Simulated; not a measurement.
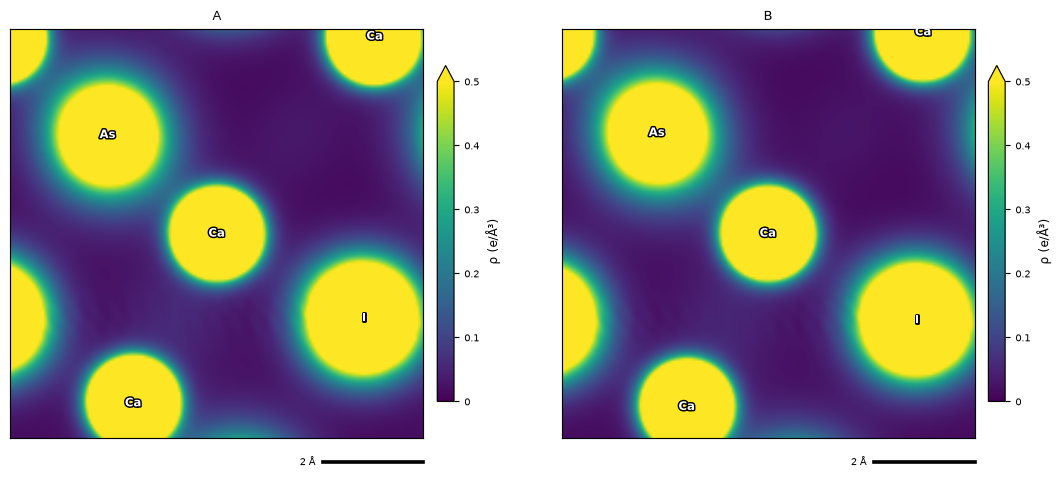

Ca$_{2}$AsI. The valence pseudo-density of two cells that differ in size and shape, on the (101̄) plane of each (indices in the axes of the calculation cell), at one length scale and on one colour scale; one has 31.0 and the other 32.6 Å³ an atom.

Space group R-3m.

Computed with an electronic-structure code, DFT r2SCAN, scalar-relativistic, plane waves, PAW.

The larger cell:

```
Ca As I
1.0
     4.61685    0.00000    0.00000
    -2.30842    1.33277    7.05850
     2.30842   -3.99831    0.00000
Ca As I
2 1 1
Direct
  0.23130 0.69390 0.23130
  0.76870 0.30610 0.76870
  0.50000 0.50000 0.50000
  0.00000 0.00000 0.00000
```

The smaller cell: a = 4.507 Å, b = 7.523 Å, c = 4.507 Å, α = 107.43°, β = 60.00°, γ = 107.43°.

### Which panel shows the smaller cell, and what does the compression change?

Panel A is the smaller cell, by 5 % in volume. From the larger cell to the smaller, the shortest Ca–I contact goes from 3.43 to 3.38 Å, and the density at its midpoint from 0.11 to 0.11 e/Å³; Ca–As goes from 3.00 to 2.94 Å, and the density at its midpoint from 0.19 to 0.21 e/Å³; the pressure goes from −2.0 to −0.3 GPa.

Of two timed runs behind this (r2SCAN single point; inputs of 4 atoms), the shorter needed 27 s of wall time and the longer 28 s, on one thread of Arm Neoverse V1. Launch command: `dft run input.yaml --threads 1 --pin off --max-ram 2560MiB --backend cpu --events-out ev --progress --plain --runs-dir out`. The hosts were shared, and the program was a development build.
